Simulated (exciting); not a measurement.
The calculation's input:

```
<input>
  <title>HfN</title>
  <structure speciespath="./" tshift="false">
    <crystal scale="1">
      <basevect>0.000000000000 4.263222137156 4.263222137156</basevect>
      <basevect>4.263222137156 0.000000000000 4.263222137156</basevect>
      <basevect>4.263222137156 4.263222137156 0.000000000000</basevect>
    </crystal>
    <species speciesfile="Hf.xml" rmt="2.3">
      <atom coord="0.000000000000 0.000000000000 0.000000000000"/>
    </species>
    <species speciesfile="N.xml" rmt="1.45">
      <atom coord="0.500000000000 0.500000000000 0.500000000000"/>
    </species>
  </structure>
  <groundstate do="fromscratch" ngridk="10 10 10" rgkmax="7.5" gmaxvr="14" lmaxapw="10" lmaxmat="10" lmaxvr="8" xctype="GGA_PBE_SOL" stype="Fermi Dirac" swidth="0.00183747" nempty="14" ValenceRelativity="iora*" epsengy="1e-05" epspot="1e-05" maxscl="60" tforce="true" outputlevel="normal"/>
  <properties>
    <chargedensityplot>
      <plot3d>
        <box grid="16 16 16">
          <origin coord="0 0 0"/>
          <point coord="1 0 0"/>
          <point coord="0 1 0"/>
          <point coord="0 0 1"/>
        </box>
      </plot3d>
    </chargedensityplot>
    <elfplot>
      <plot3d>
        <box grid="16 16 16">
          <origin coord="0 0 0"/>
          <point coord="1 0 0"/>
          <point coord="0 1 0"/>
          <point coord="0 0 1"/>
        </box>
      </plot3d>
    </elfplot>
    <exccplot>
      <plot3d>
        <box grid="16 16 16">
          <origin coord="0 0 0"/>
          <point coord="1 0 0"/>
          <point coord="0 1 0"/>
          <point coord="0 0 1"/>
        </box>
      </plot3d>
    </exccplot>
  </properties>
</input>
```

Command:

```sh
OMP_NUM_THREADS=1 exciting_smp
```

Below, planes, directions and counts refer to the conventional cell (a = 4.51 Å, b = 4.51 Å, c = 4.51 Å, α = 90.00°, β = 90.00°, γ = 90.00°).

Space group Fm-3m.

Theory: Kohn-Sham DFT of a periodic cell, PBEsol, all-electron LAPW+lo, shipped species files (exciting).

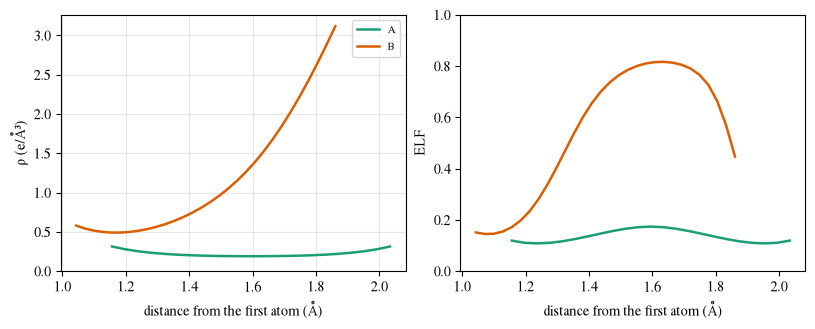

HfN. Total electron density and electron localisation function along straight lines between neighbouring atoms. The curves leave out the atomic cores.

The calculation treats all electrons.

Question: Which curve belongs to which contact (Hf–Hf and Hf–N)? The first atom named is at distance zero.

Answer: Curve A: Hf–Hf (3.19 Å): the density is about 0.19 e/Å³ at the midpoint; the ELF is about 0.15 at the midpoint; no shared electron pair shows on this line. Curve B: Hf–N (2.26 Å): ρ at the midpoint is about 0.5 e/Å³; the ELF peaks at about 0.80 in the valence shell of N, 0.6 Å from its nucleus, and is about 0.15 at the midpoint (no localised pair shows between them).

Cost: the PBEsol single point behind this (2 atoms in its input) took 3.3 min of wall time on one thread of AMD EPYC 7R43 (Zen 3). The host was shared, so the time is rough.
